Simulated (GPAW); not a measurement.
System: CdTe, space group F-43m (No. 216).

Starting cell:
```xyz
2
Lattice="0.0000 3.2321 3.2321 3.2321 0.0000 3.2321 3.2321 3.2321 0.0000" Properties=species:S:1:pos:R:3 pbc="T T T"
Te    1.6161    1.6161    1.6161
Cd    0.0000    0.0000    0.0000
```

Computed with GPAW 26.7.0: PAW DFT in plane waves, on a grid or in atomic orbitals, no spin polarisation; elastic constants in Voigt order on the axes of the given cell. Level: SOGGA.

- k mesh: 7×7×7
- occupations: Fermi–Dirac
- smearing width: 0.05 eV
- potentials: PAW data sets made by gpaw setup for the functional
- wave cutoff: 600 eV
- read at: relaxed cell
- program settings: basis pw, grid held yes

The cell shown is the relaxed one, at which the result was read.

Describe the result: the Young's modulus as a surface whose radius and colour give its value in each direction.

Over all directions E runs from 25 to 53 GPa, a ratio of 2.1. E is 25 GPa along x, y and z alike, and 53 GPa along the body diagonal x + y + z. The Hill averages are K = 42 GPa and G = 15 GPa; K/G = 2.89.

Stiffness matrix C (GPa), Voigt order:
|  | xx | yy | zz | yz | xz | xy |
| --- | --- | --- | --- | --- | --- | --- |
| xx | 54.3 | 36.6 | 36.6 | 0.0 | 0.0 | 0.0 |
| yy | 36.6 | 54.3 | 36.6 | 0.0 | 0.0 | 0.0 |
| zz | 36.6 | 36.6 | 54.3 | 0.0 | 0.0 | 0.0 |
| yz | 0.0 | 0.0 | 0.0 | 20.5 | 0.0 | 0.0 |
| xz | 0.0 | 0.0 | 0.0 | 0.0 | 20.5 | 0.0 |
| xy | 0.0 | 0.0 | 0.0 | 0.0 | 0.0 | 20.5 |

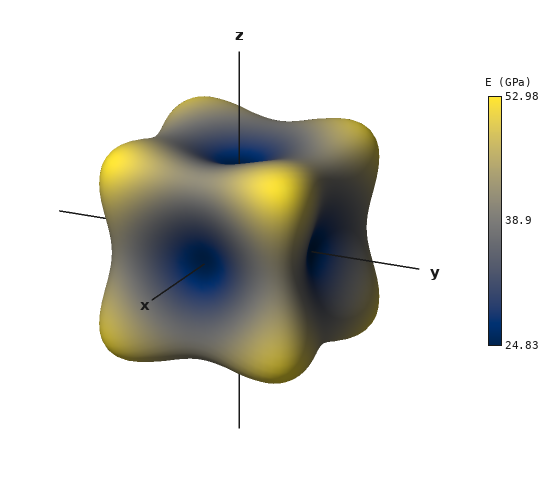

The SOGGA elastic-constant run behind this (2 atoms in its input) needed 5.4 min on one thread of Arm Neoverse V2. The host was shared, so the time is rough.
